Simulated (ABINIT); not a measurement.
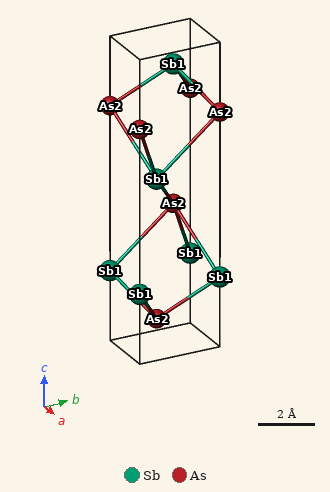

The input geometry (ball-and-stick view of the cell 3 times as large as that of the calculation, set on its symmetry axes, seen slightly off an axis; atoms are numbered from 1 in the order of the input). Near neighbours in the crystal (not all of them lie inside the picture): Sb has 6 As at 2.73 to 3.30 Å; As has 6 Sb at 2.73 to 3.30 Å.

## Geometry relaxation of SbAs (part 1 of 4)

SbAs (R3m, 2 atoms in the cell), computed with Kohn-Sham DFT of a periodic cell, PBEsol, PseudoDojo NC SR PBEsol v0.4.1 standard (ABINIT 10.8.3).

The structure derives from a Materials Project entry. The run did not end well.

### The input
```
# Pseudopotentials
pp_dirpath "./"
pseudos "Sb.upf, As.upf"

# Structure
acell 3*1.0 Angstrom
rprim
     2.0327141219     1.1735880455     3.7165943000
    -2.0327141219     1.1735880455     3.7165943000
     0.0000000000    -2.3471760909     3.7165943000
ntypat 2
znucl 51 33
natom 2
typat 1 2
chkprim 0
chksymtnons 0
tolsym 1.0e-6
xred
   0.7709015900   0.7709015900   0.7709015900
   0.2291004100   0.2291004100   0.2291004100

# Plane-wave basis
ecut 42.0
ecutsm 0.5

# k points
kptopt 1
ngkpt 6 6 6
nshiftk 1
shiftk 0.0 0.0 0.0

# Exchange and correlation
ixc -116133

# Bands and occupations
nband 19
occopt 3
tsmear 0.05 eV

# SCF cycle
nstep 80
tolvrs 1.0e-12

# Output
iomode 3
prteig 0
prtebands 0
prtwf 0
prtden 0

# Relaxation
ionmov 2
optcell 2
ntime 50
tolmxf 2.0e-5
dilatmx 1.08
```

Machine: 1 thread of Intel Xeon @ 2.90GHz (Ice Lake), 32 GiB of memory available, shared host.

Run as:
```bash
abinit run.abi > log 2>&1
```

### What the program printed
```
.Version 10.8.3 of ABINIT
 Symmetries : space group R3 m (#160); Bravais hR (rhombohedral)
================================================================================
 Values of the parameters that define the memory need of the present run
     intxc =       0    ionmov =       2      iscf =       7    lmnmax =       6
     lnmax =       6     mgfft =      54  mpssoang =       3    mqgrid =    3001
     natom =       2  nloc_mem =       1    nspden =       1   nspinor =       1
    nsppol =       1      nsym =       6    n1xccc =    2501    ntypat =       2
    occopt =       3   xclevel =       2
       mpw =        5894          nfft =      157464          nkpt =          32
================================================================================
================================================================================

--------------------------------------------------------------------------------
------------- Echo of variables that govern the present computation ------------
--------------------------------------------------------------------------------
 -outvars: echo values of preprocessed input variables --------
            acell      1.8897261259E+00  1.8897261259E+00  1.8897261259E+00 Bohr
              amu      1.21753000E+02  7.49215900E+01
          chkprim           0
      chksymtnons           0
          dilatmx      1.08000000E+00
             ecut      4.20000000E+01 Hartree
           ecutsm      5.00000000E-01 Hartree
           ionmov           2
              ixc     -116133
         kptrlatt        6    0    0      0    6    0      0    0    6
          kptrlen      4.60952758E+01
            natom           2
            nband          19
            ngfft          54      54      54
             nkpt          32
            nstep          80
             nsym           6
            ntime          50
           ntypat           2
           occopt           3
          optcell           2
           prtden           0
        prtebands           0
           prteig           0
            prtwf           0
            rprim      2.0327141219E+00  1.1735880455E+00  3.7165943000E+00
                      -2.0327141219E+00  1.1735880455E+00  3.7165943000E+00
                       0.0000000000E+00 -2.3471760909E+00  3.7165943000E+00
          spgroup         160
           tolmxf      2.00000000E-05
           tolsym      1.00000000E-06
           tolvrs      1.00000000E-12
           tsmear      1.83746611E-03 Hartree
            typat      1  2
           xangst     -2.4668644952E-17  7.7090427739E-11  8.5953853658E+00
                      -1.1591316517E-17  2.2910080807E-11  2.5544198338E+00
            xcart     -4.6616982857E-17  1.4567979536E-10  1.6242924288E+01
                      -2.1904413656E-17  4.3293778247E-11  4.8271538965E+00
             xred      7.7090159000E-01  7.7090159000E-01  7.7090159000E-01
                       2.2910041000E-01  2.2910041000E-01  2.2910041000E-01
            znucl       51.00000   33.00000

================================================================================

 chkinp: Checking input parameters for consistency.

================================================================================
== DATASET  1 ==================================================================

--- !DatasetInfo
iteration_state: {dtset: 1, }
dimensions: {natom: 2, nkpt: 32, mband: 19, nsppol: 1, nspinor: 1, nspden: 1, mpw: 5894, }
cutoff_energies: {ecut:  42.0, pawecutdg:  -1.0, }
electrons: {nelect:   3.00000000E+01, charge:   0.00000000E+00, occopt:   3.00000000E+00, tsmear:   1.83746611E-03, }
meta: {optdriver: 0, ionmov: 2, optcell: 2, iscf: 7, paral_kgb: 0, }
...

 Real(R)+Recip(G) space primitive vectors, cartesian coordinates (Bohr,Bohr^-1):
 R(1)=  3.8412730  2.2177600  7.0233453  G(1)=  0.1301652  0.0751509  0.0474608
 R(2)= -3.8412730  2.2177600  7.0233453  G(2)= -0.1301652  0.0751509  0.0474608
 R(3)=  0.0000000 -4.4355200  7.0233453  G(3)=  0.0000000 -0.1503018  0.0474608
 Unit cell volume ucvol=  3.5899218E+02 bohr^3
 Angles (23,13,12)=  5.50881542E+01  5.50881542E+01  5.50881542E+01 degrees

 getcut: wavevector=  0.0000  0.0000  0.0000  ngfft=  54  54  54
         ecut(hartree)=     48.989   => boxcut(ratio)=   2.06388

--- Pseudopotential description ------------------------------------------------
- pspini: atom type   1  psp file is ./Sb.upf
  51.00000  15.00000  180301                  znucl, zion, pspdat
12 -116133 2 -1 1434                          pspcod,pspxc,lmax,lloc,mmax
     nproj     2     2     2

- pspini: atom type   2  psp file is ./As.upf
  33.00000  15.00000  180301                  znucl, zion, pspdat
12 -116133 2 -1 1342                          pspcod,pspxc,lmax,lloc,mmax
     nproj     2     2     2

   1.65443890E+03                                ecore*ucvol(ha*bohr**3)
--------------------------------------------------------------------------------

================================================================================

=== [ionmov= 2] Broyden-Fletcher-Goldfarb-Shanno method (forces)
================================================================================

--- Iteration: ( 1/50) Internal Cycle: (1/1)
--------------------------------------------------------------------------------

---SELF-CONSISTENT-FIELD CONVERGENCE--------------------------------------------

--- !BeginCycle
iteration_state: {dtset: 1, itime: 1, icycle: 1, }
solver: {iscf: 7, nstep: 80, nline: 4, wfoptalg: 0, }
tolerances: {tolvrs: 1.00E-12, }
...

     iter   Etot(hartree)      deltaE(h)  residm     vres2
 ETOT  1  -194.68978236436    -1.947E+02 1.858E+00 1.929E+02
 ETOT  2  -196.67124553498    -1.981E+00 1.396E-01 5.563E+02
 ETOT  3  -196.70793426954    -3.669E-02 1.764E-02 9.952E+01
 ETOT  4  -196.71503422737    -7.100E-03 3.703E-03 2.244E+01
 ETOT  5  -196.71683912080    -1.805E-03 1.634E-03 1.899E-01
 ETOT  6  -196.71685553188    -1.641E-05 3.893E-03 3.197E-03
 ETOT  7  -196.71685561223    -8.035E-08 3.541E-03 2.616E-03
 ETOT  8  -196.71685582569    -2.135E-07 3.789E-03 2.759E-05
 ETOT  9  -196.71685582778    -2.095E-09 1.754E-03 5.103E-07
 ETOT 10  -196.71685582782    -3.610E-11 1.097E-03 7.176E-09
 ETOT 11  -196.71685582782    -9.095E-13 3.905E-04 6.034E-10
 ETOT 12  -196.71685582783    -5.343E-12 2.611E-04 2.253E-11
 ETOT 13  -196.71685582783    -3.098E-12 1.175E-04 1.188E-12
 ETOT 14  -196.71685582782     9.805E-12 1.893E-04 7.141E-14

 At SCF step   14       vres2   =  7.14E-14 < tolvrs=  1.00E-12 =>converged.

 Cartesian components of stress tensor (hartree/bohr^3)
  sigma(1 1)=  4.83350828E-05  sigma(3 2)= -1.15569203E-13
  sigma(2 2)=  4.83350828E-05  sigma(3 1)=  0.00000000E+00
  sigma(3 3)=  8.32126962E-05  sigma(2 1)=  0.00000000E+00

--- !ResultsGS
iteration_state: {dtset: 1, itime: 1, icycle: 1, }
comment   : Summary of ground state results
lattice_vectors:
- [  3.8412730,   2.2177600,   7.0233453, ]
- [ -3.8412730,   2.2177600,   7.0233453, ]
- [  0.0000000,  -4.4355200,   7.0233453, ]
lattice_lengths: [   8.30670,    8.30670,    8.30670, ]
lattice_angles: [ 55.088,  55.088,  55.088, ] # degrees, (23, 13, 12)
lattice_volume:   3.5899218E+02
convergence: {deltae:  9.805E-12, res2:  7.141E-14, residm:  1.893E-04, diffor: null, }
etotal    :  -1.96716856E+02
entropy   :   0.00000000E+00
fermie    :   2.15667985E-01
cartesian_stress_tensor: # hartree/bohr^3
- [  4.83350828E-05,   0.00000000E+00,   0.00000000E+00, ]
- [  0.00000000E+00,   4.83350828E-05,  -1.15569203E-13, ]
- [  0.00000000E+00,  -1.15569203E-13,   8.32126962E-05, ]
pressure_GPa:  -1.7641E+00
xred      :
- [  7.7090E-01,   7.7090E-01,   7.7090E-01, Sb]
- [  2.2910E-01,   2.2910E-01,   2.2910E-01, As]
cartesian_forces: # hartree/bohr
- [ -4.05225216E-19,  -8.89174687E-20,  -1.28350500E-03, ]
- [  4.05225216E-19,   8.89174687E-20,   1.28350500E-03, ]
force_length_stats: {min:   1.28350500E-03, max:   1.28350500E-03, mean:   1.28350500E-03, }
...

 Integrated electronic density in atomic spheres:
 ------------------------------------------------
 Atom  Sphere_radius  Integrated_density
    1        2.00000         11.19641558
    2        2.00000         12.28140998

---OUTPUT-----------------------------------------------------------------------

 Cartesian coordinates (xcart) [bohr]
 -4.66169828571929E-17  1.45679795355510E-10  1.62429242879312E+01
 -2.19044136561172E-17  4.32937782473745E-11  4.82715389647074E+00
 Reduced coordinates (xred)
  7.70901590000000E-01  7.70901590000000E-01  7.70901590000000E-01
  2.29100410000000E-01  2.29100410000000E-01  2.29100410000000E-01
 Cartesian forces (fcart) [Ha/bohr]; max,rms= 1.28351E-03 7.41032E-04 (free atoms)
 -4.05225215502602E-19 -8.89174686833777E-20 -1.28350500160203E-03
  4.05225215502602E-19  8.89174686833777E-20  1.28350500160203E-03
 Gradient of E wrt nuclear positions in reduced coordinates (gred)
  9.01449888227748E-03  9.01449888227747E-03  9.01449888227748E-03
 -9.01449888227748E-03 -9.01449888227747E-03 -9.01449888227748E-03
 Scale of Primitive Cell (acell) [bohr]
  1.88972612590778E+00  1.88972612590778E+00  1.88972612590778E+00
 Real space primitive translations (rprimd) [bohr]
  3.84127298265613E+00  2.21775999063440E+00  7.02334534810995E+00
 -3.84127298265613E+00  2.21775999063440E+00  7.02334534810995E+00
  0.00000000000000E+00 -4.43551998107983E+00  7.02334534810995E+00
 Unitary Cell Volume (ucvol) [Bohr^3]=  3.58992181559078E+02
 Angles (23,13,12)= [degrees]
  5.50881542036772E+01  5.50881542036772E+01  5.50881542034254E+01
 Lengths [Bohr]
  8.30669714038981E+00  8.30669714038981E+00  8.30669714034261E+00
 Stress tensor in cartesian coordinates (strten) [Ha/bohr^3]
  4.83350828475917E-05  0.00000000000000E+00  0.00000000000000E+00
  0.00000000000000E+00  4.83350828004176E-05 -1.15569203032133E-13
  0.00000000000000E+00 -1.15569203032133E-13  8.32126962177042E-05
 Total energy (etotal) [Ha]= -1.96716855827819E+02

--- Iteration: ( 2/50) Internal Cycle: (1/1)
--------------------------------------------------------------------------------

---SELF-CONSISTENT-FIELD CONVERGENCE--------------------------------------------

--- !BeginCycle
iteration_state: {dtset: 1, itime: 2, icycle: 1, }
solver: {iscf: 7, nstep: 80, nline: 4, wfoptalg: 0, }
tolerances: {tolvrs: 1.00E-12, }
...

     iter   Etot(hartree)      deltaE(h)  residm     vres2
 ETOT  1  -196.71595169688    -1.967E+02 3.484E-01 1.610E+01
 ETOT  2  -196.71682135695    -8.697E-04 1.934E-04 2.318E+00
 ETOT  3  -196.71696695520    -1.456E-04 3.016E-05 1.441E-01
 ETOT  4  -196.71697509535    -8.140E-06 7.472E-05 4.087E-03
 ETOT  5  -196.71697525674    -1.614E-07 1.962E-05 1.561E-04
 ETOT  6  -196.71697526707    -1.033E-08 4.828E-05 5.401E-06
 ETOT  7  -196.71697526735    -2.769E-10 1.247E-05 6.069E-07
 ETOT  8  -196.71697526741    -6.139E-11 3.051E-05 4.344E-08
 ETOT  9  -196.71697526741     1.307E-12 7.825E-06 1.697E-09
 ETOT 10  -196.71697526741     1.108E-12 1.909E-05 9.388E-11
 ETOT 11  -196.71697526740     2.700E-12 4.881E-06 7.646E-12
 ETOT 12  -196.71697526741    -9.777E-12 1.189E-05 4.803E-13

 At SCF step   12       vres2   =  4.80E-13 < tolvrs=  1.00E-12 =>converged.

 Cartesian components of stress tensor (hartree/bohr^3)
  sigma(1 1)=  3.79239477E-05  sigma(3 2)= -1.16725948E-13
  sigma(2 2)=  3.79239477E-05  sigma(3 1)=  0.00000000E+00
  sigma(3 3)=  7.46888119E-05  sigma(2 1)=  0.00000000E+00

--- !ResultsGS
iteration_state: {dtset: 1, itime: 2, icycle: 1, }
comment   : Summary of ground state results
lattice_vectors:
- [  3.8357029,   2.2145441,   7.0058124, ]
- [ -3.8357029,   2.2145441,   7.0058124, ]
- [  0.0000000,  -4.4290882,   7.0058124, ]
lattice_lengths: [   8.28844,    8.28844,    8.28844, ]
lattice_angles: [ 55.133,  55.133,  55.133, ] # degrees, (23, 13, 12)
lattice_volume:   3.5705824E+02
convergence: {deltae: -9.777E-12, res2:  4.803E-13, residm:  1.189E-05, diffor: null, }
etotal    :  -1.96716975E+02
entropy   :   0.00000000E+00
fermie    :   2.18267828E-01
cartesian_stress_tensor: # hartree/bohr^3
- [  3.79239477E-05,   0.00000000E+00,   0.00000000E+00, ]
- [  0.00000000E+00,   3.79239477E-05,  -1.16725948E-13, ]
- [  0.00000000E+00,  -1.16725948E-13,   7.46888119E-05, ]
pressure_GPa:  -1.4763E+00
xred      :
- [  7.7084E-01,   7.7084E-01,   7.7084E-01, Sb]
- [  2.2916E-01,   2.2916E-01,   2.2916E-01, As]
cartesian_forces: # hartree/bohr
- [ -4.05375476E-21,  -1.34548398E-19,  -1.77797074E-03, ]
- [  4.05375476E-21,   1.34548398E-19,   1.77797074E-03, ]
force_length_stats: {min:   1.77797074E-03, max:   1.77797074E-03, mean:   1.77797074E-03, }
...

 Integrated electronic density in atomic spheres:
 ------------------------------------------------
 Atom  Sphere_radius  Integrated_density
    1        2.00000         11.19361712
    2        2.00000         12.27994045

---OUTPUT-----------------------------------------------------------------------

 Cartesian coordinates (xcart) [bohr]
  1.38073041995745E-16  1.45303514917901E-10  1.62010954613132E+01
  5.33122676002272E-18  4.31973670263167E-11  4.81638378263150E+00
 Reduced coordinates (xred)
  7.70840673872524E-01  7.70840673872524E-01  7.70840673872524E-01
  2.29161326127476E-01  2.29161326127476E-01  2.29161326127476E-01
 Cartesian forces (fcart) [Ha/bohr]; max,rms= 1.77797E-03 1.02651E-03 (free atoms)
 -4.05375476381341E-21 -1.34548397917339E-19 -1.77797074310566E-03
  4.05375476381342E-21  1.34548397917339E-19  1.77797074310566E-03
 Gradient of E wrt nuclear positions in reduced coordinates (gred)
  1.24561294842624E-02  1.24561294842624E-02  1.24561294842624E-02
 -1.24561294842624E-02 -1.24561294842624E-02 -1.24561294842624E-02
 Scale of Primitive Cell (acell) [bohr]
  8.28843954571821E+00  8.28843954571821E+00  8.28843954567110E+00
 Real space primitive translations (rprimd) [bohr]
  3.83570293522314E+00  2.21454412224940E+00  7.00581240302342E+00
 -3.83570293522314E+00  2.21454412224940E+00  7.00581240302342E+00
  0.00000000000000E+00 -4.42908824431031E+00  7.00581240302342E+00
 Unitary Cell Volume (ucvol) [Bohr^3]=  3.57058237299847E+02
 Angles (23,13,12)= [degrees]
  5.51329542903940E+01  5.51329542903940E+01  5.51329542901418E+01
 Lengths [Bohr]
  8.28843954571821E+00  8.28843954571821E+00  8.28843954567110E+00
 Stress tensor in cartesian coordinates (strten) [Ha/bohr^3]
  3.79239477070869E-05  0.00000000000000E+00  0.00000000000000E+00
  0.00000000000000E+00  3.79239476594392E-05 -1.16725948090104E-13
  0.00000000000000E+00 -1.16725948090104E-13  7.46888119231674E-05
 Total energy (etotal) [Ha]= -1.96716975267414E+02

 Difference of energy with previous step (new-old):
           Absolute (Ha)=-1.19440E-04
           Relative     =-6.07165E-07

--- Iteration: ( 3/50) Internal Cycle: (1/1)
--------------------------------------------------------------------------------

---SELF-CONSISTENT-FIELD CONVERGENCE--------------------------------------------

--- !BeginCycle
iteration_state: {dtset: 1, itime: 3, icycle: 1, }
solver: {iscf: 7, nstep: 80, nline: 4, wfoptalg: 0, }
tolerances: {tolvrs: 1.00E-12, }
...

     iter   Etot(hartree)      deltaE(h)  residm     vres2
 ETOT  1  -196.67222177180    -1.967E+02 3.886E+00 6.977E+02
 ETOT  2  -196.70992515541    -3.770E-02 1.112E-02 1.144E+02
 ETOT  3  -196.71707647527    -7.151E-03 2.162E-04 5.167E+00
 ETOT  4  -196.71736331716    -2.868E-04 1.811E-05 1.493E-01
 ETOT  5  -196.71736894840    -5.631E-06 1.673E-05 6.215E-03
 ETOT  6  -196.71736937269    -4.243E-07 2.304E-06 2.489E-04
 ETOT  7  -196.71736938697    -1.427E-08 2.827E-06 3.831E-05
 ETOT  8  -196.71736939026    -3.294E-09 3.463E-07 1.193E-06
 ETOT  9  -196.71736939030    -4.243E-11 8.842E-07 5.243E-08
 ETOT 10  -196.71736939030     2.217E-12 2.136E-07 3.622E-09
 ETOT 11  -196.71736939030    -1.904E-12 5.274E-07 1.097E-10
 ETOT 12  -196.71736939030     1.990E-12 1.296E-07 1.454E-11
 ETOT 13  -196.71736939031    -4.377E-12 3.036E-07 5.845E-13

 At SCF step   13       vres2   =  5.85E-13 < tolvrs=  1.00E-12 =>converged.

 Cartesian components of stress tensor (hartree/bohr^3)
  sigma(1 1)= -3.18865234E-05  sigma(3 2)= -1.24664700E-13
  sigma(2 2)= -3.18865234E-05  sigma(3 1)=  0.00000000E+00
  sigma(3 3)=  1.56454389E-05  sigma(2 1)=  0.00000000E+00
```

Timing: the PBEsol cell relaxation behind this (2 atoms in its input) was stopped at its time limit after 23 min of wall time on one thread of Intel Xeon Platinum 8375C (Ice Lake). The machine was shared with other jobs, which can slow a run.
